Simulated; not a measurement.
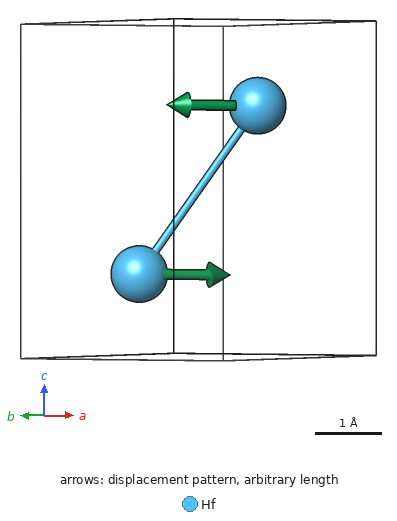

The lowest optical mode of crystalline Hf, space group P6₃/mmc (No. 194), at the zone centre. The green arrows give the relative displacements of the atoms. A ball-and-stick model of the cell of the calculation, seen from a free direction.

These are results of an electronic-structure code, DFT PBE, scalar-relativistic, plane waves, PAW, not measurements. Settings: plane-wave cutoff 420 eV; k-point mesh 18 × 18 × 8; occupations fermi dirac; smearing width 0.15 eV; no spin polarisation.

The frequencies depend somewhat on the k-mesh and the smearing.

> Is this crystal at a minimum with respect to the drawn distortion?

Yes: this softest mode has a real frequency, and so have all others here. That speaks for this wave vector alone: the rest of the zone isn't judged here. This is the E₂g mode (doubly degenerate; one member of the set is drawn) at 73 cm⁻¹, the lowest optical level, Raman-active by symmetry. All motion is along a; atoms of one kind move against one another, with no net shift of their sublattice.

Cost: the PBE phonon run behind this took 98 s of wall time on one thread of Intel Xeon 6975P-C (Granite Rapids), with a peak memory of 2 GiB. The host was shared, so the time is rough. The program was a development build.
